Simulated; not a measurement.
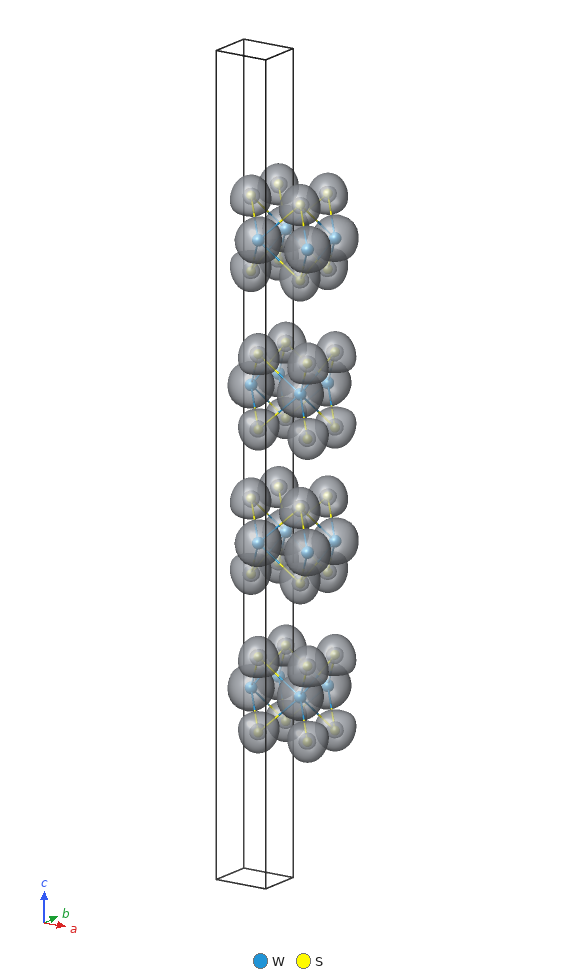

*WS₂. Isosurface of the valence electron density at 0.8 e/Å³ (grey), seen slightly off an axis. Sticks mark near contacts.*

Space group P-3m1; a cell that goes back to a database of computed crystals (as listed there, or changed since), not necessarily the ambient phase; started from the database structure prototype, which need not be the ambient phase.

Level of theory: DFT, r2SCAN+rVV10, plane waves, PAW.

The density is the valence pseudo-density of a PAW calculation; it isn't the true density close to the nuclei.

### What does this surface tell about the bonding?

At this value the density breaks into separate islands; it holds about 55 % of the electrons treated as valence (semicore included). It bridges none of the near contacts. It is pinched off along the sampled W–S (2.41 Å) contacts. On the grid the lowest density along these lines, outside the cores, is 0.63 e/Å³ (W–S, 2.41 Å).

The r2SCAN+rVV10 relaxation behind this (12 atoms in its input) took 3.6 min of wall time on 4 threads of Arm Neoverse V1, with a peak memory of 2 GiB. The host was shared, and the program was a development build.
